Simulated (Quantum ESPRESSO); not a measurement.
Run report: NiSe, band-structure run (part 2 of 3)

The same run, continued: NiSe (P6₃/mmc, 4 atoms in the cell); Kohn-Sham DFT of a periodic cell, rev-vdW-DF2, PseudoDojo 0.4.1 SR PBE standard, spin-polarised (Quantum ESPRESSO 7.5); cutoff 1333.36 eV, 8×8×5 k-mesh, fermi-dirac of 0.05 eV, collinear spins. The structure derives from an entry of the Crystallography Open Database.

Geometry of the input (Å; fractional positions):
```
3.6613  0.0000  0.0000
-1.8307  3.1708  0.0000
0.0000  0.0000  5.3562
Se 0.6667  0.3333  0.7500
Se 0.3333  0.6667  0.2500
Ni 0.0000  0.0000  0.5000
Ni 0.0000  0.0000  0.0000
```

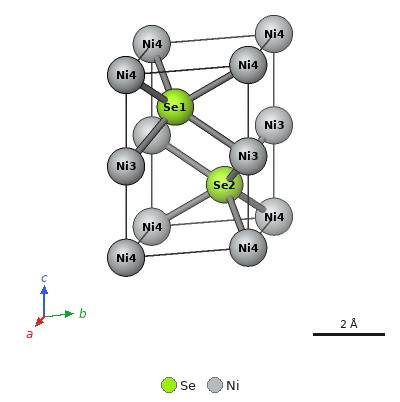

*The input geometry (ball-and-stick view of the cell of the calculation, seen slightly off an axis; atoms are numbered from 1 in the order of the input).*

## What the program printed, continued
```
   -88.4797 -88.4784 -48.9631 -48.9629 -48.9616 -48.9614 -48.9571 -48.9406
   -33.7514 -33.7513 -33.7513 -33.7512 -33.7444 -33.7443 -33.7437 -33.7435
   -33.7402 -33.7401  -0.4424   0.1677   9.0410  10.1159  10.4877  10.5639
    11.0149  11.2728  12.3979  12.4914  12.6696  12.7225  13.2074  13.3629
    14.2334  14.6246  14.8438  15.2852  19.3968  19.5620  20.9295  21.2332
    21.6713  22.1822  23.3992  24.6358  26.3562  27.1330  27.3015  28.7381

          k = 0.0000 0.2887 0.0000 (  6881 PWs)   bands (ev):

   -88.4811 -88.4769 -48.9755 -48.9653 -48.9647 -48.9603 -48.9599 -48.9221
   -33.7515 -33.7512 -33.7509 -33.7507 -33.7453 -33.7450 -33.7432 -33.7427
   -33.7400 -33.7399  -0.5583   1.1214   8.1291   9.1690   9.9188  10.0897
    11.3329  11.4083  11.6991  12.6026  12.7999  13.0617  13.1521  13.1598
    13.9673  14.2256  15.1567  15.9210  18.9247  19.8869  20.1974  21.6939
    22.1099  22.6071  23.3978  25.1692  26.7372  26.7831  29.0369  29.5129

          k = 0.0000 0.2887 0.1367 (  6876 PWs)   bands (ev):

   -88.4807 -88.4773 -48.9704 -48.9648 -48.9643 -48.9608 -48.9603 -48.9272
   -33.7514 -33.7512 -33.7509 -33.7507 -33.7450 -33.7449 -33.7434 -33.7429
   -33.7400 -33.7398  -0.4307   0.9139   8.1904   9.3472   9.9642  10.1835
    11.1827  11.2911  11.9216  12.5439  12.7987  12.9448  13.1357  13.6273
    13.8319  13.9703  15.0583  15.6390  18.8373  19.0872  21.4418  21.9912
    22.3695  22.6100  23.5382  24.6209  26.4275  26.6415  29.1978  30.0733

          k = 0.0000 0.2887 0.2734 (  6869 PWs)   bands (ev):

   -88.4796 -88.4783 -48.9635 -48.9630 -48.9620 -48.9616 -48.9571 -48.9406
   -33.7514 -33.7513 -33.7509 -33.7508 -33.7445 -33.7444 -33.7439 -33.7435
   -33.7399 -33.7398  -0.0724   0.4330   8.4853   8.9809  10.4477  10.6912
    10.8232  11.1922  12.2525  12.5788  12.5976  12.7668  13.3403  13.5386
    13.8106  14.2858  14.4193  15.0015  18.7349  19.0948  21.9710  22.3377
    22.6508  23.3432  23.3623  24.5477  25.8199  26.9707  27.9530  28.9324

          k = 0.0000 0.4330 0.0000 (  6877 PWs)   bands (ev):

   -88.4811 -88.4769 -48.9754 -48.9658 -48.9648 -48.9608 -48.9600 -48.9221
   -33.7516 -33.7510 -33.7505 -33.7503 -33.7453 -33.7451 -33.7434 -33.7427
   -33.7398 -33.7397   0.0536   1.0697   7.8797   9.0515   9.5490  10.1721
    10.7808  10.9297  11.6048  12.7389  12.7872  12.9011  13.0055  13.1647
    13.5323  13.6541  15.1327  16.0850  18.7041  19.3843  19.4225  20.7775
    24.0668  24.4014  25.0320  25.7334  28.2446  28.4675  29.0326  30.8397

          k = 0.0000 0.4330 0.1367 (  6886 PWs)   bands (ev):

   -88.4807 -88.4773 -48.9703 -48.9653 -48.9644 -48.9612 -48.9605 -48.9272
   -33.7516 -33.7511 -33.7505 -33.7504 -33.7451 -33.7450 -33.7436 -33.7429
   -33.7397 -33.7396   0.1448   0.9686   7.7439   8.6760  10.0348  10.2332
    10.8403  10.8962  11.7902  12.7083  12.7516  12.9337  13.0042  13.3605
    13.3828  13.7826  15.2700  15.6197  17.8645  18.8793  21.1245  21.5154
    22.8440  24.1847  25.7018  25.7794  26.9218  27.8776  29.8439  30.4742

          k = 0.0000 0.4330 0.2734 (  6889 PWs)   bands (ev):

   -88.4796 -88.4783 -48.9640 -48.9632 -48.9625 -48.9617 -48.9570 -48.9405
   -33.7514 -33.7512 -33.7505 -33.7504 -33.7447 -33.7444 -33.7442 -33.7436
   -33.7396 -33.7395   0.3902   0.7059   7.7413   8.1002  10.4012  10.6297
    10.6983  10.9998  12.1942  12.5858  12.7587  12.8619  13.0435  13.1927
    13.9294  14.1212  14.7374  14.9108  17.8210  18.6612  21.4816  22.0323
    23.1396  24.8506  25.1540  25.7078  26.1599  27.7815  27.8194  29.0633

          k = 0.0000-0.5774 0.0000 (  6864 PWs)   bands (ev):

   -88.4811 -88.4769 -48.9754 -48.9660 -48.9649 -48.9609 -48.9601 -48.9221
   -33.7517 -33.7510 -33.7504 -33.7502 -33.7453 -33.7452 -33.7434 -33.7427
   -33.7397 -33.7396   0.4857   0.8958   7.3429   9.4434   9.9925  10.0720
    10.2182  10.7751  11.5438  12.7475  12.7793  12.7932  12.9444  13.1768
    13.2309  13.5233  15.0501  16.1623  18.7860  18.8833  19.3367  20.4518
    25.0337  25.0982  25.5335  27.5520  28.7420  29.5617  29.7836  30.4613

          k = 0.0000-0.5774 0.1367 (  6880 PWs)   bands (ev):

   -88.4807 -88.4773 -48.9703 -48.9655 -48.9644 -48.9614 -48.9605 -48.9272
   -33.7516 -33.7510 -33.7504 -33.7502 -33.7451 -33.7451 -33.7437 -33.7429
   -33.7396 -33.7395   0.5345   0.8698   7.2876   8.6332  10.2135  10.2618
    10.6867  10.7058  11.7535  12.7895  12.8015  12.8891  12.9020  13.1800
    13.2676  13.7235  15.2144  15.6092  17.5871  18.8371  20.8865  21.3190
    22.9353  24.5726  26.9684  27.2787  27.8131  28.9572  30.4196  30.4481

          k = 0.0000-0.5774 0.2734 (  6890 PWs)   bands (ev):

   -88.4796 -88.4783 -48.9642 -48.9632 -48.9627 -48.9617 -48.9570 -48.9405
   -33.7514 -33.7512 -33.7503 -33.7503 -33.7448 -33.7444 -33.7442 -33.7436
   -33.7395 -33.7394   0.6554   0.7857   7.3523   7.7976  10.3822  10.5482
    10.6411  10.9168  12.2203  12.6643  12.8580  12.9012  12.9162  13.0471
    13.7643  14.3381  14.6199  15.1440  17.4203  18.5493  21.3027  21.4013
    23.2231  25.1480  25.4761  27.3381  27.7009  27.9175  29.0683  29.9382

          k = 0.1250 0.2165 0.0000 (  6879 PWs)   bands (ev):

   -88.4811 -88.4769 -48.9755 -48.9651 -48.9647 -48.9602 -48.9599 -48.9221
   -33.7513 -33.7513 -33.7510 -33.7508 -33.7454 -33.7450 -33.7432 -33.7426
   -33.7401 -33.7399  -0.7010   1.1140   7.9273   9.6436   9.9699  10.1040
    11.2158  11.5799  11.8468  12.5702  12.8187  13.0802  13.1465  13.2686
    14.0562  14.9046  15.0703  15.2598  19.7746  19.8786  20.4222  20.7862
    22.0708  22.1678  23.3251  25.9623  26.3516  26.5271  27.0756  30.2389

          k = 0.1250 0.2165 0.1367 (  6865 PWs)   bands (ev):

   -88.4807 -88.4773 -48.9704 -48.9646 -48.9642 -48.9606 -48.9603 -48.9272
   -33.7513 -33.7513 -33.7510 -33.7509 -33.7451 -33.7449 -33.7434 -33.7429
   -33.7401 -33.7399  -0.5670   0.8810   8.1603   9.8708   9.9499  10.1002
    11.1121  11.3845  12.1356  12.4325  12.8379  12.9384  13.1722  13.6403
    13.9502  14.3784  14.7241  15.5180  19.6132  19.9217  20.1950  20.9755
    22.6972  22.9915  23.1110  24.5250  26.1861  26.8580  29.0597  29.1315

          k = 0.1250 0.2165 0.2734 (  6873 PWs)   bands (ev):

   -88.4796 -88.4783 -48.9634 -48.9630 -48.9619 -48.9615 -48.9571 -48.9406
   -33.7513 -33.7513 -33.7510 -33.7509 -33.7444 -33.7444 -33.7439 -33.7436
   -33.7400 -33.7399  -0.1883   0.3534   8.6934   9.3258  10.3897  10.6920
    10.7931  11.2430  12.4122  12.4419  12.6460  12.7302  13.4698  13.5997
    13.6587  14.1300  14.5583  15.1427  19.5370  19.7479  20.7140  21.4765
    22.4708  22.7650  24.0910  24.7730  25.4172  27.1515  28.1617  28.8412

          k = 0.1250 0.3608 0.0000 (  6864 PWs)   bands (ev):

   -88.4811 -88.4769 -48.9754 -48.9655 -48.9649 -48.9606 -48.9600 -48.9221
   -33.7514 -33.7511 -33.7507 -33.7505 -33.7455 -33.7448 -33.7435 -33.7426
   -33.7399 -33.7397  -0.1677   1.1222   8.5211   8.6996   9.4621   9.9401
    10.7532  11.0156  11.8895  12.7308  12.8069  13.0407  13.0700  13.1462
    13.7928  14.1623  15.0955  15.2328  18.8872  19.6379  20.6373  21.7731
    22.0099  22.9088  25.4651  25.5398  27.2018  28.3546  28.4456  30.5928

          k = 0.1250 0.3608 0.1367 (  6878 PWs)   bands (ev):

   -88.4807 -88.4773 -48.9703 -48.9651 -48.9644 -48.9610 -48.9605 -48.9272
   -33.7514 -33.7511 -33.7507 -33.7505 -33.7452 -33.7447 -33.7437 -33.7429
   -33.7398 -33.7397  -0.0607   0.9800   8.2224   8.7130   9.8734  10.0921
    10.6659  11.0229  12.0513  12.6021  12.8049  12.9370  13.0238  13.4026
    13.6541  14.0850  14.6779  15.5691  18.8535  19.6936  20.4993  21.7407
    22.2823  23.7438  24.4633  25.3881  26.7875  28.0090  29.3697  29.7005

          k = 0.1250 0.3608 0.2734 (  6885 PWs)   bands (ev):

   -88.4796 -88.4783 -48.9638 -48.9632 -48.9623 -48.9617 -48.9570 -48.9406
   -33.7513 -33.7512 -33.7507 -33.7506 -33.7446 -33.7444 -33.7441 -33.7436
   -33.7397 -33.7396   0.2336   0.6293   8.1673   8.4235  10.1267  10.4303
    10.8104  11.0460  12.3296  12.5194  12.7130  12.8083  13.1388  13.3751
    13.5582  13.9400  14.5771  15.3477  18.8627  19.4547  21.3188  22.1602
    22.7497  22.8332  24.1151  25.4426  26.5330  27.1533  28.6727  29.8656

          k = 0.1250 0.5052 0.0000 (  6873 PWs)   bands (ev):

   -88.4811 -88.4769 -48.9754 -48.9658 -48.9650 -48.9609 -48.9602 -48.9221
   -33.7515 -33.7509 -33.7505 -33.7502 -33.7457 -33.7448 -33.7436 -33.7426
   -33.7397 -33.7396   0.4048   0.9869   7.5356   9.3428   9.6450   9.9435
    10.4262  10.4469  11.9424  12.7667  12.8381  12.8741  12.9963  13.1633
    13.3207  13.7477  14.8827  15.3168  18.2566  19.4234  20.2197  21.7916
    24.0720  24.6244  25.0826  27.2128  28.6014  29.1776  29.1813  30.3654

          k = 0.1250 0.5052 0.1367 (  6874 PWs)   bands (ev):

   -88.4807 -88.4773 -48.9703 -48.9654 -48.9645 -48.9613 -48.9606 -48.9272
   -33.7515 -33.7510 -33.7505 -33.7503 -33.7454 -33.7447 -33.7438 -33.7429
   -33.7396 -33.7395   0.4660   0.9401   7.5105   8.6731   9.7615  10.2564
    10.3953  10.7562  12.0497  12.7206  12.7957  12.9404  12.9713  13.2209
    13.2402  14.0338  14.6131  15.4111  18.3854  19.4812  20.2034  22.0738
    23.1190  24.4570  25.3771  26.6738  27.7338  28.6172  29.3423  30.4852

          k = 0.1250 0.5052 0.2734 (  6879 PWs)   bands (ev):

   -88.4796 -88.4783 -48.9641 -48.9633 -48.9626 -48.9618 -48.9570 -48.9405
   -33.7513 -33.7511 -33.7504 -33.7504 -33.7447 -33.7444 -33.7442 -33.7436
   -33.7395 -33.7394   0.6229   0.8059   7.5903   7.9811   9.8948  10.1343
    10.7931  10.8996  12.3359  12.6340  12.8563  12.8909  12.9257  13.0487
    13.4854  13.9490  14.8250  15.6408  18.1692  19.1521  21.3830  21.8443
    22.0979  24.1405  25.5465  26.0907  26.7938  28.3985  29.8674  30.2306

          k = 0.2500 0.4330 0.0000 (  6857 PWs)   bands (ev):

   -88.4811 -88.4769 -48.9754 -48.9657 -48.9652 -48.9607 -48.9603 -48.9221
   -33.7513 -33.7509 -33.7506 -33.7503 -33.7458 -33.7445 -33.7438 -33.7425
   -33.7397 -33.7396   0.3440   1.0578   7.8319   9.0804   9.4960   9.5024
    10.5757  10.6183  12.0782  12.7655  12.9036  12.9207  13.0399  13.1507
    13.5613  14.3171  14.3504  14.5993  17.6912  20.7393  21.9213  22.3742
    22.6467  23.1055  25.2778  27.1231  27.8488  28.7375  28.9571  30.6477

          k = 0.2500 0.4330 0.1367 (  6882 PWs)   bands (ev):

   -88.4807 -88.4773 -48.9703 -48.9652 -48.9647 -48.9612 -48.9608 -48.9272
   -33.7512 -33.7509 -33.7506 -33.7504 -33.7455 -33.7445 -33.7439 -33.7428
   -33.7396 -33.7395   0.4139   0.9938   7.9098   8.5118   9.3573  10.0917
    10.4763  10.7301  12.1978  12.6893  12.7933  12.9698  13.0072  13.2267
    13.3889  13.9137  14.4290  15.3427  18.4262  20.5913  21.0246  21.9410
    22.4511  23.9166  24.7144  26.2738  27.7810  28.2760  29.1321  30.2654

          k = 0.2500 0.4330 0.2734 (  6887 PWs)   bands (ev):

   -88.4796 -88.4783 -48.9640 -48.9635 -48.9624 -48.9620 -48.9570 -48.9405
   -33.7511 -33.7510 -33.7506 -33.7505 -33.7447 -33.7445 -33.7442 -33.7436
   -33.7395 -33.7394   0.5968   0.8197   8.0177   8.1270   9.3548   9.7835
    10.8195  10.8772  12.4494  12.5758  12.8642  12.8889  12.9414  13.0735
    13.3645  13.5933  15.0929  15.8180  19.6001  19.6264  21.0784  21.4996
    22.7232  23.2138  23.7948  24.7189  27.7990  28.8477  29.9566  30.4066

          k = 0.2500 0.5774 0.0000 (  6891 PWs)   bands (ev):

   -88.4811 -88.4769 -48.9754 -48.9657 -48.9653 -48.9607 -48.9604 -48.9221
   -33.7512 -33.7508 -33.7507 -33.7503 -33.7460 -33.7444 -33.7439 -33.7424
   -33.7396 -33.7396   0.6984   0.9122   7.4653   9.1480   9.1672  10.1192
    10.2730  10.5617  12.1650  12.7465  12.7736  13.0203  13.0876  13.1653
    13.3649  14.0131  14.2155  14.3964  17.3257  20.9387  22.2678  23.3580
    23.3602  23.9624  24.7381  26.7805  27.0072  28.9160  28.9893  29.9021

          k = 0.2500 0.5774 0.1367 (  6879 PWs)   bands (ev):

   -88.4807 -88.4773 -48.9703 -48.9652 -48.9649 -48.9612 -48.9609 -48.9272
   -33.7512 -33.7508 -33.7506 -33.7503 -33.7456 -33.7444 -33.7441 -33.7428
   -33.7395 -33.7395   0.7284   0.9027   7.6029   8.7840   8.9084  10.1160
    10.4538  10.6013  12.2599  12.7465  12.7594  12.9939  13.0724  13.1037
    13.2771  13.7942  14.4985  15.0599  18.0830  20.9780  21.2503  22.5518
    23.0649  24.0322  24.5846  26.6047  27.5128  28.0127  28.0567  29.6082

          k = 0.2500 0.5774 0.2734 (  6878 PWs)   bands (ev):

   -88.4796 -88.4783 -48.9640 -48.9636 -48.9625 -48.9621 -48.9570 -48.9405
   -33.7510 -33.7508 -33.7506 -33.7505 -33.7448 -33.7444 -33.7443 -33.7436
   -33.7394 -33.7394   0.7985   0.8659   7.9113   8.2697   8.8633   9.4032
    10.7886  10.8145  12.4981  12.6904  12.7333  12.8899  12.9974  13.0660
    13.2906  13.4855  15.4816  15.8643  19.2880  20.2509  20.5976  21.4033
    22.7514  23.5509  24.7504  24.9202  26.8311  27.3647  29.6751  30.6594

 ------ SPIN DOWN ----------

          k = 0.0000 0.0000 0.0000 (  6799 PWs)   bands (ev):

   -88.4811 -88.4769 -48.9755 -48.9645 -48.9645 -48.9597 -48.9597 -48.9221
   -33.7515 -33.7515 -33.7512 -33.7512 -33.7453 -33.7453 -33.7427 -33.7427
   -33.7404 -33.7401  -1.1637   1.0447   7.2953  10.0020  10.0020  11.5769
    12.1997  12.1997  12.4136  12.4136  13.1526  13.1526  13.1545  13.1545
    14.1931  14.3815  15.9413  15.9413  17.5734  17.7187  20.9595  20.9595
    24.2710  24.2710  25.0146  25.3189  25.3189  25.3886  25.7269  25.7269

          k = 0.0000 0.0000 0.1367 (  6854 PWs)   bands (ev):

   -88.4807 -88.4773 -48.9705 -48.9641 -48.9641 -48.9601 -48.9601 -48.9272
   -33.7514 -33.7514 -33.7512 -33.7512 -33.7450 -33.7450 -33.7429 -33.7429
   -33.7403 -33.7401  -1.0127   0.7298   7.8617  10.1291  10.1291  11.5929
    11.8400  11.8400  12.2706  12.2706  12.9382  12.9382  13.4957  13.8927
    13.9030  13.9030  15.8191  15.8191  17.9555  18.4937  20.9594  20.9594
    22.9855  22.9855  24.3870  24.3895  26.1952  26.3359  26.3359  27.0297

          k = 0.0000 0.0000 0.2734 (  6848 PWs)   bands (ev):

   -88.4796 -88.4783 -48.9629 -48.9629 -48.9614 -48.9614 -48.9571 -48.9406
   -33.7514 -33.7514 -33.7513 -33.7513 -33.7443 -33.7443 -33.7435 -33.7435
   -33.7403 -33.7402  -0.5791   0.0635   9.2449  10.5017  10.5017  10.8676
    11.0923  11.0923  12.4627  12.4627  12.7151  12.7151  12.8280  13.2785
    14.7601  14.7601  15.4297  15.4297  18.7888  19.2474  21.1486  21.1486
    21.7954  21.7954  23.1746  23.3654  26.9252  27.9600  27.9600  27.9799

          k = 0.0000 0.1443 0.0000 (  6859 PWs)   bands (ev):

   -88.4811 -88.4769 -48.9755 -48.9647 -48.9646 -48.9599 -48.9597 -48.9221
   -33.7514 -33.7513 -33.7512 -33.7511 -33.7453 -33.7452 -33.7428 -33.7427
   -33.7403 -33.7400  -1.0041   1.0741   7.5103   9.8644  10.0255  11.1396
    11.8298  11.8663  12.0522  12.4678  12.8672  13.1150  13.1513  13.2587
    14.1496  14.7397  15.1776  15.8748  18.5477  18.8393  20.7314  21.6508
    22.1774  23.0568  23.2385  25.5662  25.6747  25.6888  27.2483  27.9008

          k = 0.0000 0.1443 0.1367 (  6858 PWs)   bands (ev):

   -88.4807 -88.4773 -48.9704 -48.9643 -48.9641 -48.9603 -48.9602 -48.9272
   -33.7514 -33.7513 -33.7513 -33.7511 -33.7450 -33.7450 -33.7431 -33.7429
   -33.7402 -33.7400  -0.8585   0.7877   7.9772  10.0365  10.1440  10.9189
    11.5515  11.6032  12.1703  12.3710  12.8883  12.9433  13.4629  13.8535
    13.8876  14.0478  15.1729  15.7225  18.8755  19.1686  20.9555  21.4579
    21.5661  22.8539  23.7128  24.8930  25.8458  26.1486  27.3449  27.5203

          k = 0.0000 0.1443 0.2734 (  6845 PWs)   bands (ev):

   -88.4796 -88.4783 -48.9631 -48.9629 -48.9616 -48.9614 -48.9571 -48.9406
   -33.7514 -33.7513 -33.7513 -33.7512 -33.7444 -33.7444 -33.7437 -33.7435
   -33.7402 -33.7401  -0.4424   0.1677   9.0410  10.1159  10.4877  10.5639
    11.0149  11.2728  12.3979  12.4915  12.6696  12.7225  13.2074  13.3629
    14.2334  14.6247  14.8438  15.2852  19.3968  19.5620  20.9295  21.2332
    21.6713  22.1822  23.3992  24.6358  26.3562  27.1330  27.3015  28.7382

          k = 0.0000 0.2887 0.0000 (  6881 PWs)   bands (ev):

   -88.4811 -88.4769 -48.9754 -48.9652 -48.9647 -48.9603 -48.9599 -48.9221
   -33.7515 -33.7512 -33.7509 -33.7507 -33.7453 -33.7450 -33.7432 -33.7427
   -33.7400 -33.7399  -0.5583   1.1214   8.1291   9.1690   9.9188  10.0897
    11.3330  11.4083  11.6991  12.6026  12.7999  13.0617  13.1522  13.1598
    13.9673  14.2256  15.1566  15.9210  18.9248  19.8869  20.1974  21.6940
    22.1099  22.6072  23.3979  25.1692  26.7372  26.7832  29.0369  29.5129

          k = 0.0000 0.2887 0.1367 (  6876 PWs)   bands (ev):

   -88.4807 -88.4773 -48.9704 -48.9648 -48.9642 -48.9608 -48.9603 -48.9272
   -33.7514 -33.7512 -33.7509 -33.7507 -33.7450 -33.7449 -33.7434 -33.7429
   -33.7400 -33.7398  -0.4307   0.9139   8.1904   9.3472   9.9642  10.1835
    11.1827  11.2911  11.9216  12.5439  12.7987  12.9449  13.1357  13.6274
    13.8319  13.9703  15.0583  15.6390  18.8373  19.0873  21.4418  21.9912
    22.3695  22.6100  23.5383  24.6209  26.4275  26.6415  29.1978  30.0734

          k = 0.0000 0.2887 0.2734 (  6869 PWs)   bands (ev):

   -88.4796 -88.4783 -48.9635 -48.9630 -48.9620 -48.9615 -48.9570 -48.9406
   -33.7514 -33.7513 -33.7509 -33.7508 -33.7445 -33.7444 -33.7439 -33.7435
   -33.7399 -33.7398  -0.0724   0.4330   8.4853   8.9809  10.4477  10.6913
    10.8232  11.1922  12.2526  12.5788  12.5976  12.7668  13.3403  13.5386
    13.8106  14.2858  14.4193  15.0015  18.7349  19.0948  21.9710  22.3377
    22.6508  23.3432  23.3623  24.5477  25.8199  26.9707  27.9531  28.9324

          k = 0.0000 0.4330 0.0000 (  6877 PWs)   bands (ev):
```

Run time: the rev-vdW-DF2 band structure behind this (4 atoms in its input) took 12 min (wall time) on one thread of Intel Xeon at 2.6 GHz (Ice Lake). The host was shared with other jobs, which can slow a run.
